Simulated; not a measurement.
Consider TlCl3.

```yaml
crystal:
  lattice:
    - [6.64850, 0.00000, 0.03162]
    - [0.00000, 11.49419, 0.00000]
    - [-2.12553, 0.00000, 6.28538]
  atoms:
    - { symbol: Cl, position: [0.25306, 0.32153, 0.23610] }
    - { symbol: Cl, position: [0.75306, 0.82153, 0.23610] }
    - { symbol: Cl, position: [0.24694, 0.17847, 0.76390] }
    - { symbol: Cl, position: [0.74694, 0.67847, 0.76390] }
    - { symbol: Cl, position: [0.24694, 0.82153, 0.76390] }
    - { symbol: Cl, position: [0.74694, 0.32153, 0.76390] }
    - { symbol: Cl, position: [0.25306, 0.67847, 0.23610] }
    - { symbol: Cl, position: [0.75306, 0.17847, 0.23610] }
    - { symbol: Cl, position: [0.21596, 0.00000, 0.23770] }
    - { symbol: Cl, position: [0.71596, 0.50000, 0.23770] }
    - { symbol: Cl, position: [0.28404, 0.50000, 0.76230] }
    - { symbol: Cl, position: [0.78404, 0.00000, 0.76230] }
    - { symbol: Tl, position: [0.00000, 0.16669, 0.00000] }
    - { symbol: Tl, position: [0.50000, 0.66669, 0.00000] }
    - { symbol: Tl, position: [0.00000, 0.83331, 0.00000] }
    - { symbol: Tl, position: [0.50000, 0.33331, 0.00000] }
```

Space group C2/m; a cell that goes back to a database of computed crystals (as listed there, or changed since), not necessarily the ambient phase.

All numbers below come from DFT PBEsol, scalar-relativistic, plane waves, PAW.

**Predict the valence pseudo-density and electron localisation function between the atoms.**

Tl–Cl (2.61 Å): ρ at the midpoint is about 0.39 e/Å³; the ELF peaks at about 0.85 in the valence shell of Cl, 0.7 Å from its nucleus, and drops to about 0.20 between the two atoms; no localised pair shows between them.

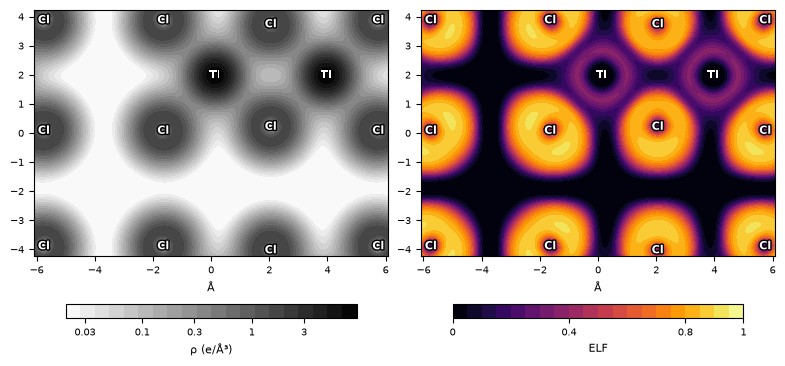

Computed valence pseudo-density and electron localisation function on the (101̄) plane of the conventional cell, in this order. 

The density is the valence pseudo-density of a PAW calculation; it isn't the true density close to the nuclei.

The PBEsol cell relaxation behind this (8 atoms in its input) took 58 s (wall time) on 4 threads of Arm Neoverse V2, with a peak memory of 0.9 GiB. Launch command: `dft run input.yaml --threads 4 --pin off --max-ram 10240MiB --backend cpu --events-out ev --progress --plain --runs-dir out`. The host was shared, and the program was a development build.
